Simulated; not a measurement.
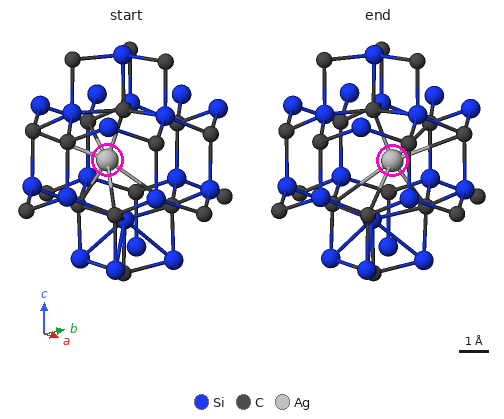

The two relaxed end points of a path for a defect cell of composition Si₁₆AgC₁₆ (cell charge +1) (33 atoms in the cell). The picture is a ball-and-stick view of the atoms within 4.8 Å of the middle of the path, seen slightly off an axis. The moving atom is ringed, with any periodic copies. Bonds to atoms that aren't drawn are left out.

These are results of DFT PBE, scalar-relativistic, plane waves, PAW, not measurements.

Run with plane-wave cutoff 420 eV; k-point mesh 2 × 2 × 2; Gaussian smearing 0.02 eV; 5 movable images; climbing image.

**Predict the minimum-energy path and its barrier.**

The barrier is about 0.144 eV in both directions, with image 3 at the top; the ends have the same energy. The Ag atom travels furthest, 1.15 Å from end to end, along [1 1 0], on a path that bends up to 0.23 Å away from the straight line. At the highest image its nearest neighbour (C) is 1.94 Å away, against 1.94 Å at the start, and the surrounding atoms stand up to 0.10 Å off the mean of their end positions. The band converged in 7 iterations, with a climbing image at the top.

Energies of the converged images:

| image | path (Å) | E (eV) |
| --- | --- | --- |
| 0 | 0.00 | 0.000 |
| 1 | 0.24 | 0.018 |
| 2 | 0.47 | 0.088 |
| 3 | 0.71 | 0.144 |
| 4 | 0.95 | 0.088 |
| 5 | 1.19 | 0.018 |
| 6 | 1.42 | 0.000 |

The geometry at the top of the path:

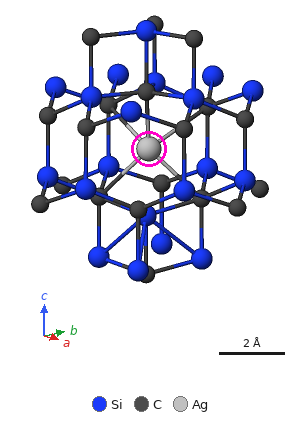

Limits of the set-up: the periodic images lie only 6.2 Å apart, so the values are limited by the cell's size; the cell is charged, on a uniform background, and energies carry no finite-size correction.

The run took 67 s on 4 threads of AMD EPYC 9R45 96-Core Processor (Zen 5), on a shared host, peak memory 2.3 GiB.
